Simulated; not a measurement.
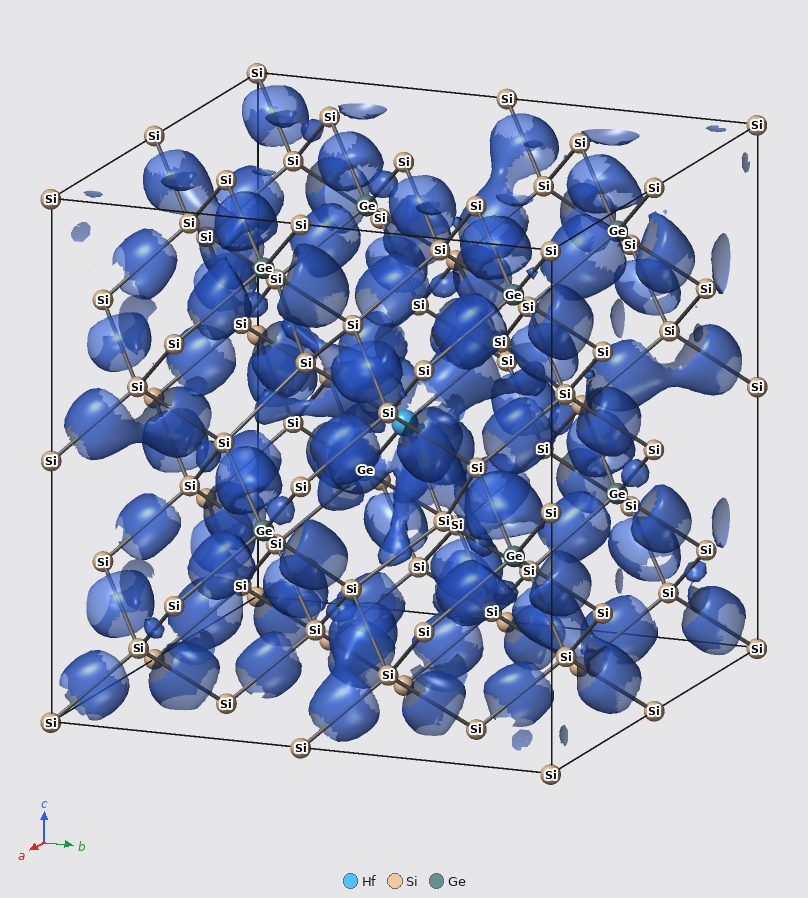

*Hf on a silicon site in Si7Ge (64-site supercell, charge +1 at the neutral defect's positions). Change of density from the neutral defect, for each electron removed, positive where density is lost: blue surfaces at +0.0015, none at −0.0015 1/Å³, in the supercell (defect at the centre) seen slightly off an axis (the regions close to the nuclei are left out). Cores are masked to 1.0 Å (Hf), 0.8 Å (Si) and 0.8 Å (Ge).*

Host space group P-43m; k mesh 1×1×1 (Γ alone, too coarse to place levels well against the band edges), Gaussian smearing of 0.05 eV; spin-polarised; the charge is compensated by a uniform background, with no correction for the cell's size. The host cell comes from a database of computed structures, not from a measurement. The defect started at one place with small seeded moments; other sites and spin states weren't tried.

Level of theory: DFT PBE, scalar-relativistic, plane waves, PAW.

Core electrons are frozen (PAW), so the fields are smoothed inside the atomic spheres.

> Does the defect hold the charge?

The map is the change of the whole density, so it holds the host's screening as well as the carrier: under 10 % of it stands above the even share that like atoms far from the site hold, and about 10 % lies on the five atoms within 2.6 Å of the site, out of 64.
- Shares are sums over atomic cells sized by the Bader volumes.
- Neither charge state keeps a moment in this calculation; in the one with an odd electron count both spins share partly filled bands, which isn't shown to be the ground state.
- The charged cell has no gap at its Fermi level and the moment changes by less than the charge: the charge is exchanged largely with partly filled bands or levels, so in this small cell it isn't a clean charge state of the defect, whatever the isolated defect does.

Run times: 4 timed runs behind this (inputs of 64 atoms) needed 2.3 s to 2.5 min of wall time each, on 8 threads of Intel Xeon Platinum 8488C (Sapphire Rapids). Launch command: `dft run input.yaml --threads 8 --pin off --max-ram 16384MiB --backend cpu --events-out ev --progress --plain --runs-dir out`. The machines were shared with other jobs. The program was a development build.
